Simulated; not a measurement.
# Sr: a changed input and its effect

System: Sr (2 atoms in the cell).
Method of the first run: DFT, r2SCAN, plane waves, PAW, no spin polarisation.

The structure derives from an entry of the Crystallography Open Database. Text and figures count atoms from 1; the logs count them from 0 in places.

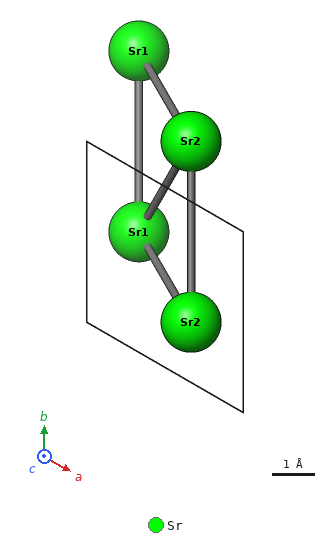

The input geometry (ball-and-stick view of the cell of the calculation, repeated 1 × 2 × 1, along the c axis; atoms are numbered from 1 in the order of the input). An atom can appear more than once, as a periodic image. Near neighbours in the periodic cell (some may lie outside the picture): Sr has 12 Sr at 4.31 Å.

### Input file, the first run
```yaml
crystal:
  lattice:
    - [4.31, 0.0, 0.0]
    - [-2.155, 3.73256949031, 0.0]
    - [0.0, 0.0, 7.05]
  atoms:
    - { symbol: Sr, position: [0.333333333333, 0.666666666667, 0.25] }
    - { symbol: Sr, position: [0.666666666667, 0.333333333333, 0.75] }
kpoints:
  mp_grid: { grid: [12, 12, 6] }
scf:
  occupations: { method: tetrahedron_uncorrected }
hamiltonian:
  xc: r2scan
  pseudopotentials: { kind: paw }
relax:
  f_tol: 0.002
  max_steps: 80
  cell: {}
output:
  forces: true
  stress: true
basis:
  ecutwfc: "550 eV"
  ecutrho_ratio: 8
```

Command:
```bash
dft run input.yaml --threads 1 --pin off --max-ram 2560MiB --backend cpu --events-out ev --progress --plain --runs-dir out
```

Hardware: 1 thread of Arm Neoverse V2, 24 GiB of memory available, shared host.

### Output, shortened to warnings, some set-up lines, iterations and results (the first run)
```
Warning: relax: with tetrahedron occupations the Hellmann–Feynman forces and the energy need not agree along the walk (scf.occupations.method in the input reference, under Limitations); prefer a smearing scheme for the relaxation and re-run the relaxed geometry with tetrahedron occupations for the final energies/DOS
Basis set: ecut = 550 eV, 3357 PW (Γ), exchange–correlation on 192×192×320 points (64 copies of the dense FFT grid, shifted against one another)
Symmetry: 24 space group operations
k-points: 76 of 864
Initial density: superposition of atomic densities (neutral atoms: chi_scale 0, normalization atom), corrected by the library's trained network
[...]
SCF iter   1: F=—  HF=-7110.165981 eV  |F-HF|=—  |Δ(HF+E_count)|=         —  Δρ=3.17e-3  dr2=2.33e-2  dr2_τ=4.09e-3  ethr=1.77e-3  ⟨swp⟩=9.1  Hψ=8581  notcnv=0
SCF iter   2: F=—  HF=-7110.207260 eV  |F-HF|=—  |Δ(HF+E_count)|=   4.13e-2  Δρ=2.39e-3  dr2=1.26e-2  dr2_τ=1.79e-4  ethr=1.17e-4  ⟨swp⟩=2.3  Hψ=2545  notcnv=0
SCF iter   3: F=—  HF=-7110.206998 eV  |F-HF|=—  |Δ(HF+E_count)|=   2.61e-4  Δρ=6.91e-4  dr2=1.31e-3  dr2_τ=2.30e-4  ethr=6.28e-5  ⟨swp⟩=3.1  Hψ=1857  notcnv=0
SCF iter   4: F=—  HF=-7110.206801 eV  |F-HF|=—  |Δ(HF+E_count)|=   1.97e-4  Δρ=3.83e-4  dr2=4.66e-5  dr2_τ=8.91e-6  ethr=6.56e-6  ⟨swp⟩=3.4  Hψ=2035  notcnv=0
SCF iter   5: F=—  HF=-7110.206844 eV  |F-HF|=—  |Δ(HF+E_count)|=   4.26e-5  Δρ=6.23e-5  dr2=4.26e-6  dr2_τ=6.84e-7  ethr=2.33e-7  ⟨swp⟩=3.9  Hψ=2245  notcnv=0
[... 20 lines ...]
SCF iter   3: F=—  HF=-7110.206972 eV  |F-HF|=—  |Δ(HF+E_count)|=   5.41e-9  Δρ=1.25e-6  dr2=1.28e-9  dr2_τ=1.57e-10  ethr=3.05e-11  ⟨swp⟩=4.0  Hψ=2363  notcnv=0
SCF iter   4: F=—  HF=-7110.206972 eV  |F-HF|=—  |Δ(HF+E_count)|=  7.45e-10  Δρ=3.56e-7  dr2=1.17e-10  dr2_τ=4.05e-11  ethr=6.38e-12  ⟨swp⟩=3.7  Hψ=2390  notcnv=0
SCF iter   5: F=-7110.206972 eV  HF=-7110.206972 eV  |F-HF|=8.19e-12  |Δ(HF+E_count)|=  2.00e-11  Δρ=1.27e-7  dr2=1.65e-11  dr2_τ=4.35e-12  ethr=1.00e-12  ⟨swp⟩=6.0  Hψ=5779  …
SCF 4 converged in 5 iterations: F = -7110.206972 eV  dr2 = 1.65e-11
relax step   4: F+E_penalty+E_count = -7110.20697176 eV  Δ(F+E_penalty+E_count) = -3.059e-5 eV  max|allowed force component| = 8.789e-17 eV/Å  Δτ_max = 0.0000 Å  P = -0.001 …
basis re-selected at this cell: Δ(F+E_penalty+E_count) = -3.059e-5 eV, ΔP = +0.000 GPa vs the last step (what re-selecting the basis moved, of the pressure what is left beyond the Pulay correction that the steps carried, after the strain that the cell walked since its last selection, with what the …
SCF converged after 5 iterations
Free energy (F): -7110.206972 eV
Harris-Foulkes:  -7110.206972 eV  (|F-HF|=8.19e-12)
Internal energy: -7110.206753 eV  (E = F + TS)
E sigma→0 (E₀):  -7110.206972 eV
Entropy (-TS):   -0.000219 eV (-0.109 meV/atom)
Fermi energy:    4.877421 eV
--- Per-component energies (eV) ---
  E_band       = -291.990045
  E_kinetic    = 483.326913
  E_local      = -1558.743711  (includes V_loc(G=0)·N_el)
  E_nonlocal   = 404.198487
  E_hartree    = 396.019179
  E_xc         = -321.976763
  E_vxc        = -348.092829  (∫ρ·V_xc dr)
  E_paw        = -5431.429703  (= ΣΔE_a)
  E_vpaw       = -83.380267  (= ΣTr[D̂ρ^β])
  E_aug_tail   = -0.000000  (compensation charges beyond the density's cutoff)
  E_vtau       = 18.662909  (kinetic-family band-sum trace: ∫τ·v_τ [+ j·A + Jᵃ·Aᵃ] dr)
  E_ewald      = -1081.309082
  E_core_change = -0.292073  (= ΣΔE_core)
  E_smearing   = -0.000219  (= −TS)
  E_closure    = -0.000000  (closes the sum)
  Σ components = -7110.206972   (vs F -7110.206972, Δ=0.00e0)
--- Forces (eV/Å), atoms counted from 1 ---
  atom   1  Sr    -0.00000000    -0.00000000    -0.00000000
  atom   2  Sr     0.00000000     0.00000000     0.00000000
  max |Σ_I F_I| component: 0.00e0 eV/Å
--- Stress (GPa, compression-positive) ---
       -0.000722      -0.000000       0.000000
       -0.000000      -0.000722       0.000000
        0.000000       0.000000      -0.001239
  P = ⅓ Tr σ = -0.0009 GPa (-0.009 kbar)
--- Relaxed structure (3 steps of the walk, 3 accepted, 1 SCFs on fresh bases) ---
  F+E_penalty+E_count = -7110.20697176 eV   max|allowed force component| = 8.789e-17 eV/Å   (the final SCF, on the basis selected at the relaxed cell)
  cell:  # Å, volume = 113.7891 Å³
    - [4.309129647975173, 0.0, 0.0]
    - [-2.1545648239875863, 3.7318157433471937, 0.0]
    - [0.0, 0.0, 7.076050247869909]
  atoms:
    - { symbol: Sr, position: [0.33333333333333337, 0.6666666666666667, 0.25000000000000006] }
    - { symbol: Sr, position: [0.6666666666666667, 0.33333333333333337, 0.7500000000000001] }
```

The input of the second run differs as follows (lines with − go, lines with + come):
```diff
-  occupations: { method: tetrahedron_uncorrected }
+  occupations: { method: fermi_dirac, width: 0.05 }
-basis:
-  ecutwfc: "550 eV"
-  ecutrho_ratio: 8
+  write_density: true
+  write_potential: true
+  elf: true
+  volumetric_format: npy
```

What does this change do to the results?

The energy of the second run (smearing taken to zero) is 6.9 meV per atom lower, the joint effect of these numerical settings, which can't be told apart here. The volume per atom goes from 56.89 to 57.16 Å³. The SCF takes 21 iterations over all geometry steps against 22.

### Output, shortened to warnings, some set-up lines, iterations and results (the second run)
```
Basis set: ecut = 500 eV, 2875 PW (Γ), exchange–correlation on 128×128×216 points (64 copies of the dense FFT grid, shifted against one another)
Symmetry: 24 space group operations
k-points: 76 of 864
Initial density: superposition of atomic densities (neutral atoms: chi_scale 0, normalization atom), corrected by the library's trained network
[...]
SCF iter   1: F=—  HF=-7110.188355 eV  |F-HF|=—  |Δ(HF+E_count)|=         —  Δρ=3.01e-3  dr2=2.12e-2  dr2_τ=4.10e-3  ethr=1.77e-3  ⟨swp⟩=8.6  Hψ=8301  notcnv=0
SCF iter   2: F=—  HF=-7110.229621 eV  |F-HF|=—  |Δ(HF+E_count)|=   4.13e-2  Δρ=2.29e-3  dr2=1.15e-2  dr2_τ=1.71e-4  ethr=1.06e-4  ⟨swp⟩=2.2  Hψ=2524  notcnv=0
SCF iter   3: F=—  HF=-7110.229515 eV  |F-HF|=—  |Δ(HF+E_count)|=   1.06e-4  Δρ=6.76e-4  dr2=1.31e-3  dr2_τ=1.54e-4  ethr=5.74e-5  ⟨swp⟩=3.0  Hψ=1800  notcnv=0
SCF iter   4: F=—  HF=-7110.229301 eV  |F-HF|=—  |Δ(HF+E_count)|=   2.14e-4  Δρ=3.76e-4  dr2=4.76e-5  dr2_τ=8.02e-6  ethr=6.54e-6  ⟨swp⟩=2.9  Hψ=1690  notcnv=0
SCF iter   5: F=—  HF=-7110.229324 eV  |F-HF|=—  |Δ(HF+E_count)|=   2.27e-5  Δρ=5.47e-5  dr2=2.85e-6  dr2_τ=4.24e-7  ethr=2.38e-7  ⟨swp⟩=2.1  Hψ=1322  notcnv=0
[... 19 lines ...]
SCF iter   3: F=—  HF=-7110.230193 eV  |F-HF|=—  |Δ(HF+E_count)|=   2.06e-8  Δρ=5.86e-7  dr2=6.77e-10  dr2_τ=1.26e-10  ethr=5.38e-11  ⟨swp⟩=2.6  Hψ=1888  notcnv=0
SCF iter   4: F=—  HF=-7110.230193 eV  |F-HF|=—  |Δ(HF+E_count)|=  2.26e-10  Δρ=3.47e-7  dr2=2.35e-10  dr2_τ=1.50e-11  ethr=3.38e-12  ⟨swp⟩=2.2  Hψ=1682  notcnv=0
SCF iter   5: F=-7110.230193 eV  HF=-7110.230193 eV  |F-HF|=2.73e-12  |Δ(HF+E_count)|=  5.37e-11  Δρ=7.78e-8  dr2=5.26e-12  dr2_τ=6.67e-13  ethr=1.00e-12  ⟨swp⟩=5.6  Hψ=6723  …
SCF 4 converged in 5 iterations: F = -7110.230193 eV  dr2 = 5.26e-12
relax step   4: F+E_penalty+E_count = -7110.23019275 eV  Δ(F+E_penalty+E_count) = -7.520e-5 eV  max|allowed force component| = 0.000e0 eV/Å  Δτ_max = 0.0000 Å  P = -0.001 GPa …
basis re-selected at this cell: Δ(F+E_penalty+E_count) = -7.520e-5 eV, ΔP = +0.000 GPa vs the last step (what re-selecting the basis moved, of the pressure what is left beyond the Pulay correction that the steps carried, after the strain that the cell walked since its last selection, with what the …
SCF converged after 5 iterations
Free energy (F): -7110.230193 eV
Harris-Foulkes:  -7110.230193 eV  (|F-HF|=2.73e-12)
Internal energy: -7110.211431 eV  (E = F + TS)
E sigma→0 (E₀):  -7110.220812 eV
Entropy (-TS):   -0.018762 eV (-9.381 meV/atom)
Fermi energy:    4.850919 eV
--- Per-component energies (eV) ---
  E_band       = -292.813353
  E_kinetic    = 483.229346
  E_local      = -1561.247850  (includes V_loc(G=0)·N_el)
  E_nonlocal   = 404.255065
  E_hartree    = 396.855858
  E_xc         = -321.936929
  E_vxc        = -348.022977  (∫ρ·V_xc dr)
  E_paw        = -5431.442700  (= ΣΔE_a)
  E_vpaw       = -83.397453  (= ΣTr[D̂ρ^β])
  E_aug_tail   = -0.000001  (compensation charges beyond the density's cutoff)
  E_vtau       = 18.658756  (kinetic-family band-sum trace: ∫τ·v_τ [+ j·A + Jᵃ·Aᵃ] dr)
  E_ewald      = -1079.632147
  E_core_change = -0.292073  (= ΣΔE_core)
  E_smearing   = -0.018762  (= −TS)
  E_closure    = 0.000000  (closes the sum)
  Σ components = -7110.230193   (vs F -7110.230193, Δ=0.00e0)
--- Forces (eV/Å), atoms counted from 1 ---
  atom   1  Sr     0.00000000     0.00000000     0.00000000
  atom   2  Sr     0.00000000     0.00000000     0.00000000
  max |Σ_I F_I| component: 9.25e-18 eV/Å
--- Stress (GPa, compression-positive) ---
        0.000119      -0.000000       0.000000
       -0.000000       0.000119       0.000000
        0.000000       0.000000      -0.001858
  P = ⅓ Tr σ = -0.0005 GPa (-0.005 kbar)
--- Relaxed structure (3 steps of the walk, 3 accepted, 1 SCFs on fresh bases) ---
  F+E_penalty+E_count = -7110.23019275 eV   max|allowed force component| = 0.000e0 eV/Å   (the final SCF, on the basis selected at the relaxed cell)
  cell:  # Å, volume = 114.3163 Å³
    - [4.307479337358657, 0.0, 0.0]
    - [-2.1537396686793286, 3.730386532429157, 0.0]
    - [0.0, 0.0, 7.114281884171139]
  atoms:
    - { symbol: Sr, position: [0.3333333333333333, 0.6666666666666666, 0.24999999999999997] }
    - { symbol: Sr, position: [0.6666666666666666, 0.3333333333333333, 0.7499999999999998] }
```

### The two runs side by side

| quantity | the first run | the second run |
| --- | --- | --- |
| outcome | converged | converged |
| free energy per atom (eV) | −3555.1035 | −3555.1151 |
| energy per atom, smearing taken to zero (eV) | −3555.1035 | −3555.1104 |
| pressure (GPa) | 0.00 | 0.00 |
| volume per atom (Å³) | 56.89 | 57.16 |
| largest force (eV/Å) | 0.000 | 0.000 |
| SCF iterations | 22 | 21 |
| irreducible k-points | 76 | 76 |
| wall time (shared host) | 69 s | 72 s |
